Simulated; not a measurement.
**Single-point calculation, with input and output: Cu**

The run: single-point calculation of Cu (P6₃/mmc, 2 atoms in the cell). Method and program: DFT PBEsol, scalar-relativistic, plane waves, PAW, no spin polarisation.

The structure derives from a Materials Project entry. It belongs to a series of runs on one base structure; here: ratio of the length along z to the lengths across it x 1.1, volume and fractional coordinates fixed. Figures and captions count atoms from 1; the log counts them from 0 in places.

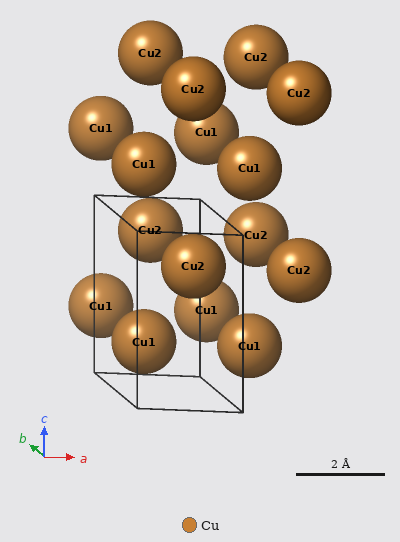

*The structure as given in the input (spheres-only view of the cell of the calculation, repeated 2 × 2 × 2, seen at an oblique angle; atoms are numbered from 1 in the order of the input). An atom can appear more than once, as a periodic image.*

Summary

| quantity | value |
| --- | --- |
| outcome | converged |
| space group (tolerance 0.01 Å) | P6₃/mmc (194) |
| electrons treated | 38 |
| free energy | −13177.4547 eV |
| Fermi energy | 17.529 eV |
| gap on the k-point mesh | none (metallic) |
| pressure | 1.74 GPa |
| largest force (length of the vector) | under 0.001 eV/Å |
| hardware | 1 thread of Arm Neoverse V1, 24 GiB of memory available, shared host |
| wall time | 29 s |
| peak memory | 0.57 GiB |

The input
```yaml
crystal:
  lattice:
    - [2.4417703951, 0.0, 0.0]
    - [-1.2208851976, 2.1146351923, 0.0]
    - [0.0, 0.0, 4.3865764008]
  atoms:
    - { symbol: Cu, position: [0.3333333333, 0.6666666667, 0.25] }
    - { symbol: Cu, position: [0.6666666667, 0.3333333333, 0.75] }
basis:
  ecutwfc: 420
kpoints:
  mp_grid: { grid: [30, 30, 16] }
hamiltonian:
  xc: pbesol
scf:
  occupations: { method: gaussian, width: 0.15 }
output:
  forces: true
  stress: true
  eigenvalues: true
  write_density: true
  write_potential: true
  elf: true
  volumetric_format: npy
```

Launch command:
```bash
dft run input.yaml --threads 1 --pin off --max-ram 2560MiB --backend cpu --events-out ev --progress --plain --runs-dir out
```

Log
```
Engine: dft, aarch64-unknown-linux-gnu
Pseudopotentials: kind: paw
Pseudopotential: Cu, paw, valence charge 19, recommended cutoff 420 eV (normal), Cu.paw
Functional definition: PBEsol
  exchange = pbesol_x
  correlation = pbesol_c
Crystal: 2 atoms, lattice volume = 22.650 Å³
Basis set: ecut = 420 eV, 429 PW (Γ), exchange–correlation on 36×36×60 points (8 copies of the dense FFT grid, shifted against one another)
Bands: 23, of which v1, the nominal top of the filled ones, is band 19 counted from 1 (18 counted from 0)
Symmetry: 24 space group operations
Space group: P63/mmc (ITA 194), of the structure as read, at distance tolerance 2.8e-5 Å
k-points: 819 of 14400
Non-local potential: Cu, projectors of the file, l = 0: 3, l = 1: 2, l = 2: 3, l = 3: 1
PAW form: soft (Blöchl's): semilocal exchange-correlation on the pseudo side does not see the compensation charge
PAW frozen core: Cu, regenerated for the run's functional, and the local potential with it (the file was generated under x = pbe(κ = 0.804, μ = 0.2195149727645171), c = pbe(β = 0.06672455060314922))
PAW one-centre angular grid: Cu, 590 points (default); XC on 64 Gauss nodes
Initial density: superposition of atomic densities (neutral atoms: chi_scale 0, normalization atom), corrected by the library's trained network
Initial wavefunctions: pseudopotential atomic-orbital guess
Functional: x = pbesol(κ = 0.804, μ = 0.12345679012345678), c = pbesol(β = 0.046)
SCF iter   1: F=—  HF=-13177.467623 eV  |F-HF|=—  |Δ(HF+E_count)|=         —  Δρ=2.23e-2  dr2=5.78e-2  ethr=1.77e-3  ⟨swp⟩=4.9  Hψ=69383  notcnv=0
preconditioner: auto → Kerker (q_TF=auto, 2.974 Å⁻¹)  [metal: Δε(μ)=0.006 eV  Ē_g=11.161 eV  σ=0.150 eV  W_gap=0.02  n_scr=10 (ndim 8)  ℏωp=36.6 eV  f_vac=0.000  D(μ)=0.75/eV (n_scr^D=2)]
SCF iter   2: F=—  HF=-13177.455528 eV  |F-HF|=—  |Δ(HF+E_count)|=   1.21e-2  Δρ=2.54e-3  dr2=9.08e-4  ethr=1.52e-4  ⟨swp⟩=2.1  Hψ=34814  notcnv=0  defer=136
SCF iter   3: F=—  HF=-13177.454991 eV  |F-HF|=—  |Δ(HF+E_count)|=   5.37e-4  Δρ=2.56e-3  dr2=9.45e-4  ethr=2.39e-6  ⟨swp⟩=2.5  Hψ=32538  notcnv=0  defer=136
SCF iter   4: F=—  HF=-13177.454645 eV  |F-HF|=—  |Δ(HF+E_count)|=   3.46e-4  Δρ=2.56e-4  dr2=4.98e-6  ethr=2.39e-6  ⟨swp⟩=2.5  Hψ=27398  notcnv=0  defer=136
SCF iter   5: F=—  HF=-13177.454683 eV  |F-HF|=—  |Δ(HF+E_count)|=   3.86e-5  Δρ=5.61e-5  dr2=4.67e-7  ethr=1.31e-8  ⟨swp⟩=2.0  Hψ=34335  notcnv=0  defer=136
SCF iter   6: F=-13177.454683 eV  HF=-13177.454683 eV  |F-HF|=7.24e-9  |Δ(HF+E_count)|=   2.45e-8  Δρ=1.26e-5  dr2=2.70e-8  ethr=2.63e-10  ⟨swp⟩=8.6  Hψ=128714  notcnv=0
SCF 1 converged in 6 iterations: F = -13177.454683 eV  dr2 = 2.70e-8
  greatest PAW one-centre occupation: 1.000 electrons in one spin orbital (limit 2), on the Cu atom at site 1 (counted from 0), in its partial waves of l = 0
```

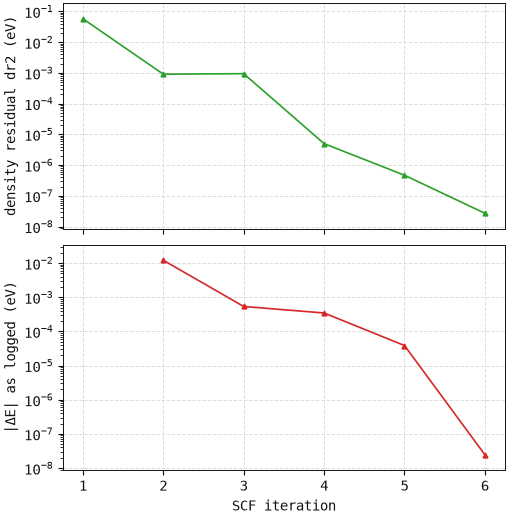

*Convergence of the self-consistent field: density residual dr2 and size of the energy change against the SCF iteration.*

The residual falls almost steadily, with no more than small rises.

```
SCF converged after 6 iterations
Free energy (F): -13177.454683 eV
Harris-Foulkes:  -13177.454683 eV  (|F-HF|=7.24e-9)
Internal energy: -13177.446271 eV  (E = F + TS)
E sigma→0 (E₀):  -13177.450477 eV
Entropy (-TS):   -0.008413 eV (-4.206 meV/atom)
Fermi energy:    17.529178 eV
--- Per-component energies (eV) ---
  E_band       = -692.330714
  E_kinetic    = 601.529156
  E_local      = -7962.293970  (includes V_loc(G=0)·N_el)
  E_nonlocal   = 782.189412
  E_hartree    = 3507.481441
  E_xc         = -178.871424
  E_vxc        = -231.870977  (∫ρ·V_xc dr)
  E_paw        = -3251.598529  (= ΣΔE_a)
  E_vpaw       = -896.853051  (= ΣTr[D̂ρ^β])
  E_aug_tail   = 0.000460  (compensation charges beyond the density's cutoff)
  E_ewald      = -6676.295220
  E_core_change = 0.412404  (= ΣΔE_core)
  E_smearing   = -0.008413  (= −TS)
  E_closure    = 0.000000  (closes the sum)
  Σ components = -13177.454683   (vs F -13177.454683, Δ=0.00e0)
--- Forces (eV/Å), atoms counted from 1 ---
  atom   1  Cu     0.00000000     0.00000000     0.00000000
  atom   2  Cu    -0.00000000    -0.00000000     0.00000000
  max |Σ_I F_I| component: 0.00e0 eV/Å
--- Stress (GPa, compression-positive) ---
        7.896014       0.000000       0.000000
       -0.000000       7.896014       0.000000
        0.000000       0.000000     -10.557739
  P = ⅓ Tr σ = 1.7448 GPa (17.448 kbar)
--- Band table (eV; the first three rows and the last of 819) ---
  k-point 0: bands = ["-94.8657", "-94.8555", "-52.3865", "-52.3338", "-52.3338", "-52.3234", "-52.3234", "-52.2938", "7.7324", "11.8790", "14.0033", "14.4000", "14.4000", "14.5528", "14.5528", "15.2224", "15.2224", "15.4920", "15.7763", "15.7763", "20.1871", "38.2758", "40.5265"]
  k-point 1: bands = ["-94.8656", "-94.8555", "-52.3856", "-52.3337", "-52.3337", "-52.3235", "-52.3235", "-52.2947", "7.7644", "11.8475", "13.9986", "14.3985", "14.3985", "14.5492", "14.5492", "15.2308", "15.2308", "15.3603", "15.7733", "15.7733", "20.4116", "37.7273", "40.5326"]
  k-point 2: bands = ["-94.8653", "-94.8558", "-52.3830", "-52.3334", "-52.3334", "-52.3238", "-52.3238", "-52.2973", "7.8599", "11.7473", "13.9848", "14.3946", "14.3946", "14.5387", "14.5387", "15.0412", "15.2551", "15.2551", "15.7641", "15.7641", "21.0141", "36.5227", "40.5514"]
  k-point 818: bands = ["-94.8407", "-94.8407", "-52.4318", "-52.4318", "-52.4267", "-52.4267", "-52.3157", "-52.3157", "13.5214", "13.5214", "13.5392", "13.5392", "14.0024", "14.0024", "14.8372", "14.8372", "15.7885", "15.7885", "22.1479", "22.1479", "23.4235", "23.4235", "25.1216"]
```

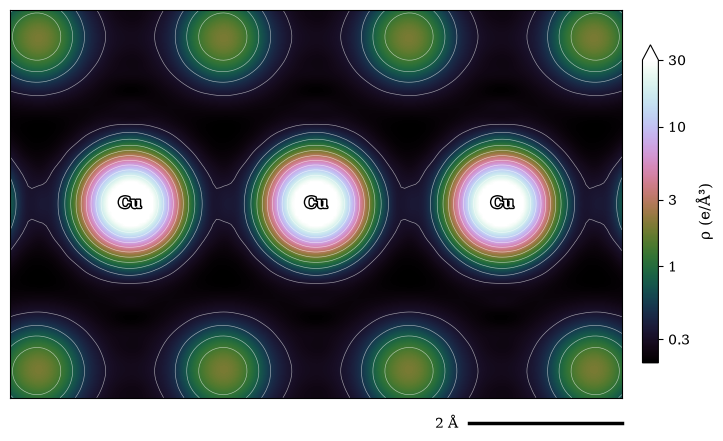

*Valence electron density on the (100) plane of the conventional cell.*

The section cuts through Cu sites. Cu–Cu (2.44 Å): ρ is about 0.35 e/Å³ halfway. Away from the nuclei the density in this plane falls to 0.2 e/Å³ at its lowest. The plotted fields are those of the smooth pseudo-waves, so they aren't physical inside the PAW spheres.

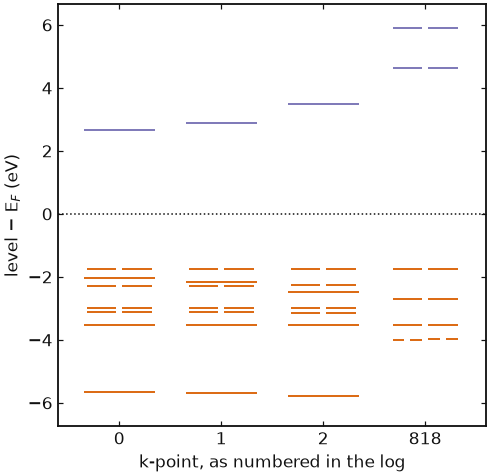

*Kohn–Sham levels near the Fermi level (dotted) at the few k-points that the log prints; levels within 0.02 eV of each other stand side by side.*

The system is metallic on the full mesh.
